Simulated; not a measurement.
**Geometry relaxation, with input and output: Ga$_{6}$H$_{4}$N$_{6}$O (part 4 of 4)**

The same run, continued: Ga$_{6}$H$_{4}$N$_{6}$O (slab, 34 atoms in the cell); DFT PBE+D3(BJ), scalar-relativistic, plane waves, PAW, spin-polarised; cutoff 420 eV, 3×3×1 k-mesh, Gaussian smearing of 0.05 eV, collinear spins. The structure derives from an entry of the Crystallography Open Database. The input holds or restrains some coordinates. It belongs to a series of runs on one base structure; here: 1 O2 a cell, upright, over a top H site.

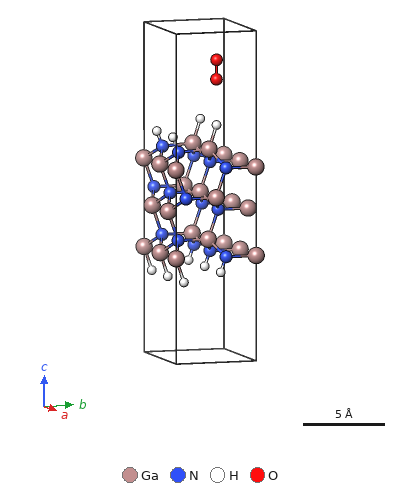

*The geometry at step 4 of the log (ball-and-stick view of the cell of the calculation, with the vacuum cut short, seen slightly off an axis).*

Trajectory as extended XYZ (Å, eV, eV/Å), 6 frames, from step=1 to step=6:
```
34
Lattice="6.3931 0.0000 0.0000 0.0000 5.2086 0.0000 0.0000 0.0000 28.6219" Properties=species:S:1:pos:R:3:forces:R:3 step=1 energy=-51276.96189
Ga    3.1966    0.0042    9.4638   -0.0001   0.5870  -0.9552
Ga    0.0000    0.0042    9.4638    0.0001   0.5870  -0.9552
N     3.1966    3.2511    9.4638    0.0001  -0.0429   0.5433
N     0.0000    3.2511    9.4638   -0.0001  -0.0429   0.5433
Ga    4.7948    2.6085   10.3866    0.0000  -0.5124   0.0094
Ga    1.5983    2.6085   10.3866    0.0000  -0.5120   0.0102
N     4.7948    0.6468   10.3866    0.0000  -0.1395   0.6542
N     1.5983    0.6468   10.3866    0.0000  -0.1395   0.6539
Ga    4.7948    0.0042   12.2321    0.0000   0.1555  -0.0782
Ga    1.5983    0.0042   12.2321    0.0000   0.1548  -0.0786
N     4.7948    3.2511   12.2321    0.0000  -0.0429  -0.1642
N     1.5983    3.2511   12.2321    0.0000  -0.0429  -0.1671
Ga    0.0000    2.6055   13.1734    0.0018   0.0078  -0.0022
Ga    3.1966    2.6055   13.1734   -0.0018   0.0078  -0.0022
N     0.0000    0.6442   13.1712    0.0001   0.0013  -0.0075
N     3.1966    0.6442   13.1712   -0.0001   0.0013  -0.0075
Ga    0.0000   -0.0162   14.9939   -0.0048   0.0035   0.0237
Ga    3.1966   -0.0162   14.9939    0.0048   0.0035   0.0237
N     0.0000    3.2455   15.0115    0.0076  -0.0057   0.0002
N     3.1966    3.2455   15.0115   -0.0076  -0.0057   0.0002
Ga    1.5983    2.6623   16.0132    0.0000  -0.0102  -0.0252
Ga    4.7948    2.6623   16.0132    0.0000   0.0063   0.0183
N     1.5983    0.6763   15.8904    0.0000   0.0113  -0.0163
N     4.7948    0.6763   15.8904    0.0000   0.0050  -0.0249
H     3.1966    0.5067    7.9655    0.0000  -0.0050   0.0084
H     0.0000    0.5067    7.9655    0.0000  -0.0050   0.0084
H     3.1966    2.9026    8.5011    0.0001  -0.0043  -0.0123
H     0.0000    2.9026    8.5011   -0.0001  -0.0043  -0.0123
H     1.5983    3.1434   17.5076    0.0000   0.0042   0.0191
H     4.7948    3.1434   17.5076    0.0000  -0.0065  -0.1280
H     1.5983    0.3094   16.8485    0.0000  -0.0079   0.0064
H     4.7948    0.3094   16.8485    0.0000  -0.0087   0.0077
O     4.7948    3.1434   19.9876    0.0000   0.0011   1.1147
O     4.7948    3.1434   21.2225    0.0000   0.0006  -1.0095
34
Lattice="6.3931 0.0000 0.0000 0.0000 5.2086 0.0000 0.0000 0.0000 28.6219" Properties=species:S:1:pos:R:3:forces:R:3 step=2 energy=-51276.98273
Ga    3.1966    0.0042    9.4638   -0.0007   0.5844  -0.9499
Ga    0.0000    0.0042    9.4638    0.0007   0.5844  -0.9499
N     3.1966    3.2511    9.4638    0.0006  -0.0477   0.5358
N     0.0000    3.2511    9.4638   -0.0006  -0.0477   0.5358
Ga    4.7948    2.6085   10.3866    0.0000  -0.5121   0.0039
Ga    1.5983    2.6085   10.3866    0.0000  -0.5102   0.0070
N     4.7948    0.6468   10.3866    0.0000  -0.1393   0.6543
N     1.5983    0.6468   10.3866    0.0000  -0.1394   0.6529
Ga    4.7948    0.0042   12.2321    0.0000   0.1524  -0.0850
Ga    1.5983    0.0042   12.2321    0.0000   0.1494  -0.0885
N     4.7948    3.2511   12.2321    0.0000  -0.0421  -0.1738
N     1.5983    3.2511   12.2321    0.0000  -0.0406  -0.1943
Ga    0.0003    2.6050   13.1710    0.0106   0.0087  -0.0030
Ga    3.1963    2.6050   13.1710   -0.0106   0.0087  -0.0030
N     0.0001    0.6441   13.1703   -0.0009   0.0021  -0.0067
N     3.1965    0.6441   13.1703    0.0009   0.0021  -0.0067
Ga    0.0008   -0.0166   14.9927   -0.0031  -0.0021   0.0122
Ga    3.1958   -0.0166   14.9927    0.0031  -0.0021   0.0122
N     0.0028    3.2455   15.0077   -0.0051  -0.0103  -0.0033
N     3.1938    3.2455   15.0077    0.0051  -0.0103  -0.0033
Ga    1.5983    2.6615   16.0120    0.0000  -0.0032  -0.0064
Ga    4.7948    2.6608   16.0007    0.0000  -0.0032  -0.0025
N     1.5983    0.6761   15.8894    0.0000   0.0027  -0.0064
N     4.7948    0.6751   15.8865    0.0000   0.0144  -0.0084
H     3.1966    0.5055    7.9656    0.0001  -0.0012   0.0020
H     0.0000    0.5055    7.9656   -0.0001  -0.0012   0.0020
H     3.1966    2.9025    8.5009    0.0003  -0.0008  -0.0034
H     0.0000    2.9025    8.5009   -0.0003  -0.0008  -0.0034
H     1.5983    3.1424   17.5077    0.0000   0.0008  -0.0010
H     4.7948    3.1559   17.4837    0.0000   0.0082   0.0473
H     1.5983    0.3081   16.8472    0.0000  -0.0024   0.0025
H     4.7948    0.3101   16.8456    0.0000  -0.0016   0.0005
O     4.7948    3.1478   20.1787    0.0000  -0.0005   0.3562
O     4.7948    3.1458   21.4026    0.0000   0.0010  -0.3357
34
Lattice="6.3931 0.0000 0.0000 0.0000 5.2086 0.0000 0.0000 0.0000 28.6219" Properties=species:S:1:pos:R:3:forces:R:3 step=3 energy=-51276.98524
Ga    3.1966    0.0042    9.4638   -0.0003   0.5839  -0.9480
Ga    0.0000    0.0042    9.4638    0.0003   0.5839  -0.9480
N     3.1966    3.2511    9.4638    0.0004  -0.0491   0.5333
N     0.0000    3.2511    9.4638   -0.0004  -0.0491   0.5333
Ga    4.7948    2.6085   10.3866    0.0000  -0.5123   0.0051
Ga    1.5983    2.6085   10.3866    0.0000  -0.5112   0.0059
N     4.7948    0.6468   10.3866    0.0000  -0.1392   0.6531
N     1.5983    0.6468   10.3866    0.0000  -0.1394   0.6524
Ga    4.7948    0.0042   12.2321    0.0000   0.1548  -0.0836
Ga    1.5983    0.0042   12.2321    0.0000   0.1528  -0.0851
N     4.7948    3.2511   12.2321    0.0000  -0.0409  -0.1741
N     1.5983    3.2511   12.2321    0.0000  -0.0387  -0.1916
Ga    0.0004    2.6053   13.1712    0.0032   0.0033  -0.0020
Ga    3.1961    2.6053   13.1712   -0.0032   0.0033  -0.0020
N     0.0001    0.6443   13.1704    0.0001  -0.0002  -0.0055
N     3.1965    0.6443   13.1704   -0.0001  -0.0002  -0.0055
Ga    0.0003   -0.0166   14.9931    0.0015   0.0008   0.0051
Ga    3.1962   -0.0166   14.9931   -0.0015   0.0008   0.0051
N     0.0021    3.2453   15.0081   -0.0028  -0.0034   0.0003
N     3.1945    3.2453   15.0081    0.0028  -0.0034   0.0003
Ga    1.5983    2.6613   16.0113    0.0000  -0.0007   0.0004
Ga    4.7948    2.6619   16.0033    0.0000  -0.0079  -0.0107
N     1.5983    0.6759   15.8890    0.0000   0.0013  -0.0024
N     4.7948    0.6764   15.8867    0.0000   0.0055  -0.0005
H     3.1966    0.5051    7.9657    0.0000  -0.0001   0.0000
H     0.0000    0.5051    7.9657    0.0000  -0.0001   0.0000
H     3.1966    2.9025    8.5008    0.0000   0.0002  -0.0005
H    -0.0001    2.9025    8.5008    0.0000   0.0002  -0.0005
H     1.5983    3.1424   17.5071    0.0000   0.0001  -0.0017
H     4.7948    3.1561   17.4875    0.0000   0.0064   0.0435
H     1.5983    0.3079   16.8469    0.0000  -0.0003   0.0012
H     4.7948    0.3106   16.8455    0.0000  -0.0013   0.0010
O     4.7948    3.1459   20.2327    0.0000   0.0000   0.0620
O     4.7948    3.1503   21.4521    0.0000   0.0003  -0.0445
34
Lattice="6.3931 0.0000 0.0000 0.0000 5.2086 0.0000 0.0000 0.0000 28.6219" Properties=species:S:1:pos:R:3:forces:R:3 step=4 energy=-51276.98690
Ga    3.1966    0.0042    9.4638    0.0004   0.5838  -0.9466
Ga    0.0000    0.0042    9.4638   -0.0004   0.5838  -0.9466
N     3.1966    3.2511    9.4638    0.0000  -0.0498   0.5321
N     0.0000    3.2511    9.4638    0.0000  -0.0498   0.5321
Ga    4.7948    2.6085   10.3866    0.0000  -0.5129   0.0077
Ga    1.5983    2.6085   10.3866    0.0000  -0.5131   0.0053
N     4.7948    0.6468   10.3866    0.0000  -0.1391   0.6519
N     1.5983    0.6468   10.3866    0.0000  -0.1393   0.6523
Ga    4.7948    0.0042   12.2321    0.0000   0.1592  -0.0793
Ga    1.5983    0.0042   12.2321    0.0000   0.1594  -0.0782
N     4.7948    3.2511   12.2321    0.0000  -0.0394  -0.1702
N     1.5983    3.2511   12.2321    0.0000  -0.0368  -0.1784
Ga    0.0005    2.6060   13.1722   -0.0083  -0.0047  -0.0007
Ga    3.1961    2.6060   13.1722    0.0083  -0.0047  -0.0007
N     0.0000    0.6445   13.1708    0.0010  -0.0030  -0.0010
N     3.1966    0.6445   13.1708   -0.0010  -0.0030  -0.0010
Ga   -0.0003   -0.0163   14.9942    0.0050   0.0049  -0.0031
Ga    3.1969   -0.0163   14.9942   -0.0050   0.0049  -0.0031
N     0.0004    3.2451   15.0101    0.0028   0.0062   0.0059
N     3.1962    3.2451   15.0101   -0.0028   0.0062   0.0059
Ga    1.5983    2.6614   16.0111    0.0000   0.0010   0.0063
Ga    4.7948    2.6633   16.0106    0.0000  -0.0092  -0.0135
N     1.5983    0.6761   15.8891    0.0000  -0.0008   0.0004
N     4.7948    0.6779   15.8885    0.0000  -0.0066   0.0056
H     3.1966    0.5048    7.9657   -0.0001   0.0006  -0.0012
H     0.0000    0.5048    7.9657    0.0001   0.0006  -0.0012
H     3.1967    2.9027    8.5007   -0.0004   0.0005   0.0016
H    -0.0001    2.9027    8.5007    0.0004   0.0005   0.0016
H     1.5983    3.1430   17.5068    0.0000  -0.0005  -0.0003
H     4.7948    3.1519   17.5002    0.0000   0.0005   0.0091
H     1.5983    0.3083   16.8471    0.0000   0.0011  -0.0002
H     4.7948    0.3100   16.8466    0.0000  -0.0005   0.0017
O     4.7948    3.1461   20.3490    0.0000  -0.0012  -0.1344
O     4.7948    3.1538   21.5656    0.0000   0.0014   0.1399
34
Lattice="6.3931 0.0000 0.0000 0.0000 5.2086 0.0000 0.0000 0.0000 28.6219" Properties=species:S:1:pos:R:3:forces:R:3 step=5 energy=-51276.98716
Ga    3.1966    0.0042    9.4638    0.0002   0.5839  -0.9471
Ga    0.0000    0.0042    9.4638   -0.0002   0.5839  -0.9471
N     3.1966    3.2511    9.4638   -0.0001  -0.0494   0.5328
N     0.0000    3.2511    9.4638    0.0001  -0.0494   0.5328
Ga    4.7948    2.6085   10.3866    0.0000  -0.5131   0.0081
Ga    1.5983    2.6085   10.3866    0.0000  -0.5132   0.0066
N     4.7948    0.6468   10.3866    0.0000  -0.1392   0.6521
N     1.5983    0.6468   10.3866    0.0000  -0.1393   0.6525
Ga    4.7948    0.0042   12.2321    0.0000   0.1594  -0.0776
Ga    1.5983    0.0042   12.2321    0.0000   0.1594  -0.0771
N     4.7948    3.2511   12.2321    0.0000  -0.0399  -0.1675
N     1.5983    3.2511   12.2321    0.0000  -0.0380  -0.1731
Ga    0.0003    2.6061   13.1727   -0.0058  -0.0037  -0.0004
Ga    3.1962    2.6061   13.1727    0.0058  -0.0037  -0.0004
N     0.0000    0.6445   13.1709    0.0003  -0.0018   0.0009
N     3.1965    0.6445   13.1709   -0.0003  -0.0018   0.0009
Ga   -0.0002   -0.0161   14.9945    0.0019   0.0029  -0.0023
Ga    3.1968   -0.0161   14.9945   -0.0019   0.0029  -0.0023
N     0.0002    3.2452   15.0109    0.0024   0.0041   0.0041
N     3.1964    3.2452   15.0109   -0.0024   0.0041   0.0041
Ga    1.5983    2.6617   16.0121    0.0000   0.0006   0.0037
Ga    4.7948    2.6626   16.0119    0.0000  -0.0034  -0.0049
N     1.5983    0.6764   15.8896    0.0000  -0.0013  -0.0002
N     4.7948    0.6773   15.8894    0.0000  -0.0048   0.0019
H     3.1966    0.5048    7.9657    0.0000   0.0003  -0.0005
H     0.0000    0.5048    7.9657    0.0000   0.0003  -0.0005
H     3.1966    2.9027    8.5007   -0.0002   0.0002   0.0009
H     0.0000    2.9027    8.5007    0.0002   0.0002   0.0009
H     1.5983    3.1432   17.5077    0.0000  -0.0004  -0.0004
H     4.7948    3.1491   17.5035    0.0000  -0.0008  -0.0030
H     1.5983    0.3086   16.8476    0.0000   0.0004  -0.0003
H     4.7948    0.3090   16.8474    0.0000   0.0005   0.0005
O     4.7948    3.1414   20.3805    0.0000  -0.0015  -0.0584
O     4.7948    3.1604   21.5981    0.0000   0.0016   0.0603
34
Lattice="6.3931 0.0000 0.0000 0.0000 5.2086 0.0000 0.0000 0.0000 28.6219" Properties=species:S:1:pos:R:3:forces:R:3 step=6 energy=-51276.98723
Ga    3.1966    0.0042    9.4638    0.0000   0.5840  -0.9477
Ga    0.0000    0.0042    9.4638    0.0000   0.5840  -0.9477
N     3.1966    3.2511    9.4638    0.0000  -0.0490   0.5335
N     0.0000    3.2511    9.4638    0.0000  -0.0490   0.5335
Ga    4.7948    2.6085   10.3866    0.0000  -0.5131   0.0079
Ga    1.5983    2.6085   10.3866    0.0000  -0.5129   0.0080
N     4.7948    0.6468   10.3866    0.0000  -0.1393   0.6526
N     1.5983    0.6468   10.3866    0.0000  -0.1393   0.6527
Ga    4.7948    0.0042   12.2321    0.0000   0.1585  -0.0770
Ga    1.5983    0.0042   12.2321    0.0000   0.1579  -0.0774
N     4.7948    3.2511   12.2321    0.0000  -0.0408  -0.1657
N     1.5983    3.2511   12.2321    0.0000  -0.0400  -0.1704
Ga    0.0002    2.6059   13.1730   -0.0005  -0.0008  -0.0002
Ga    3.1964    2.6059   13.1730    0.0005  -0.0008  -0.0002
N     0.0000    0.6443   13.1710   -0.0004   0.0002   0.0013
N     3.1965    0.6443   13.1710    0.0004   0.0002   0.0013
Ga    0.0000   -0.0161   14.9947   -0.0009  -0.0001  -0.0004
Ga    3.1965   -0.0161   14.9947    0.0009  -0.0001  -0.0004
N     0.0004    3.2452   15.0114    0.0005   0.0002   0.0006
N     3.1962    3.2452   15.0114   -0.0005   0.0002   0.0006
Ga    1.5983    2.6618   16.0130    0.0000   0.0001   0.0001
Ga    4.7948    2.6618   16.0118    0.0000   0.0018   0.0017
N     1.5983    0.6765   15.8899    0.0000  -0.0007  -0.0003
N     4.7948    0.6765   15.8898    0.0000  -0.0010  -0.0013
H     3.1965    0.5049    7.9656    0.0000   0.0000   0.0001
H     0.0000    0.5049    7.9656    0.0000   0.0000   0.0001
H     3.1965    2.9027    8.5008    0.0001   0.0000   0.0001
H     0.0000    2.9027    8.5008   -0.0001   0.0000   0.0001
H     1.5983    3.1431   17.5085    0.0000  -0.0002  -0.0004
H     4.7948    3.1473   17.5040    0.0000  -0.0004  -0.0038
H     1.5983    0.3085   16.8479    0.0000  -0.0002  -0.0001
H     4.7948    0.3084   16.8478    0.0000   0.0009  -0.0005
O     4.7948    3.1272   20.3991    0.0000   0.0002   0.0376
O     4.7948    3.1759   21.6173    0.0000  -0.0004  -0.0381
```

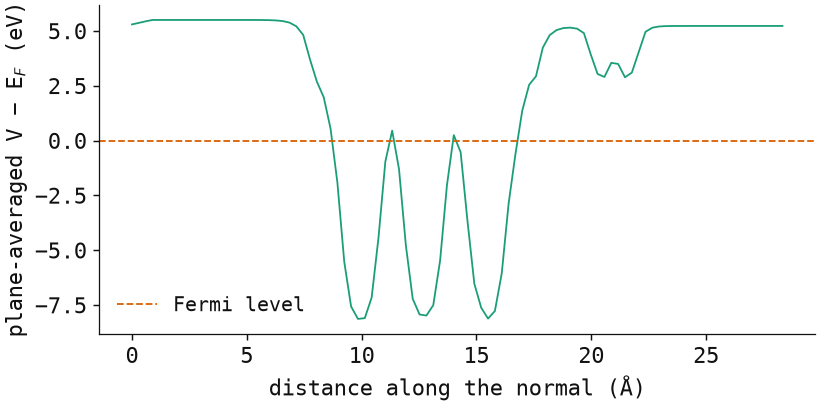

*Plane average of the electrostatic potential energy of an electron across the cell, from the Fermi level.*

The vacuum level lies 5.23 eV above the Fermi level on the upper side and 5.50 eV on the lower.

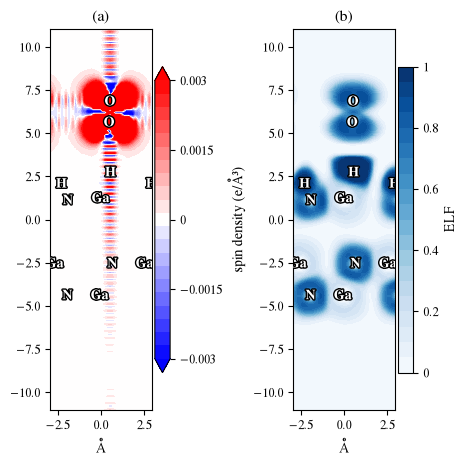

*(a) spin density; (b) electron localisation function on the (100) plane of the calculation cell, a cut from vacuum to vacuum.*

The section cuts through Ga, N, H and O sites. N–H (1.03 Å): the ELF climbs to about 1 towards the hydrogen, as it does in any bond to H (a covalent bond by its length). Ga–H (1.57 Å): the ELF climbs to about 1 towards the hydrogen. Ga–N (1.96 Å): the ELF is about 0.50 at the midpoint. Ga–N (1.99 Å): the ELF is about 0.50 at the midpoint. The cell of the calculation (34 atoms) carries 2.0 μB net. In a PAW calculation such maps are meaningful between the atoms, not at the nuclei.

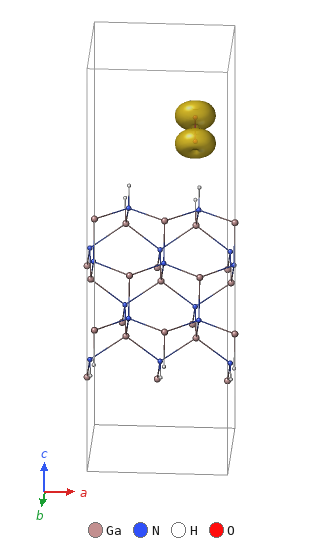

*Isosurface of the spin density (up minus down) at +0.08 e/Å³ (yellow), seen at an oblique angle. Sticks mark near contacts.*

The cell of the calculation (34 atoms) carries 2.0 μB net.

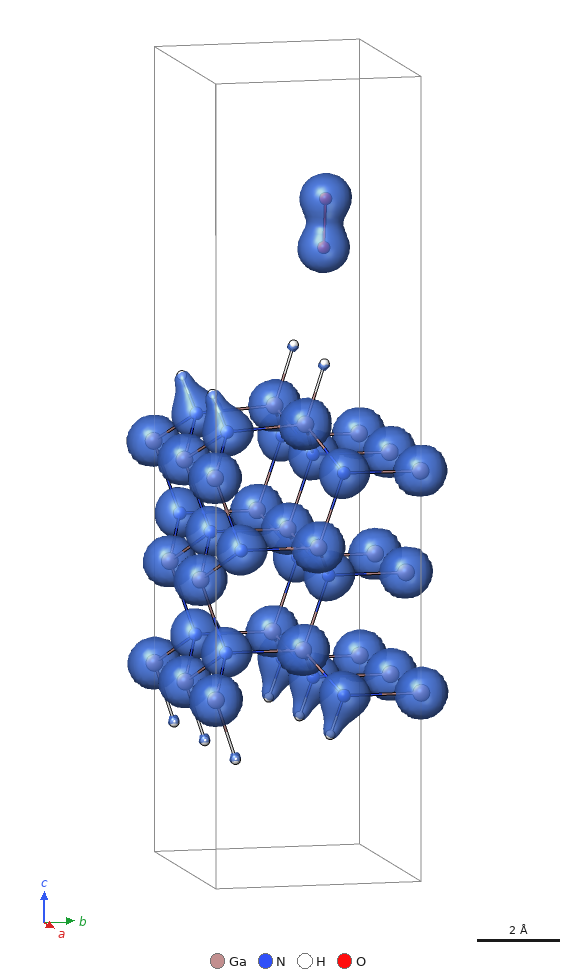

*Isosurface of the valence electron density at 1.5 e/Å³ (blue), seen slightly off an axis. Sticks mark near contacts.*

At this value the density breaks into separate islands; it holds about 60 % of the electrons treated as valence (semicore included). It is pinched off along the Ga–H (1.57 Å) and Ga–N (1.94 Å) contacts. On the grid the lowest density along these lines, outside the cores, is 2.2 e/Å³ (N–H, 1.02 Å), 3.6 e/Å³ (O–O, 1.22 Å), 0.8 e/Å³ (Ga–H, 1.57 Å) and 0.75 e/Å³ (Ga–N, 1.94 Å).

Timing: the PBE+D3(BJ) relaxation behind this (34 atoms in its input) needed 3.9 min of wall time on 8 threads of Intel Xeon Platinum 8259CL (Skylake/Cascade Lake), with a peak memory of 4.6 GiB. Launch command: `dft run input.yaml --threads 8 --pin off --max-ram 20480MiB --backend cpu --events-out ev --progress --plain --runs-dir out`. The host was shared, and the program was a development build.
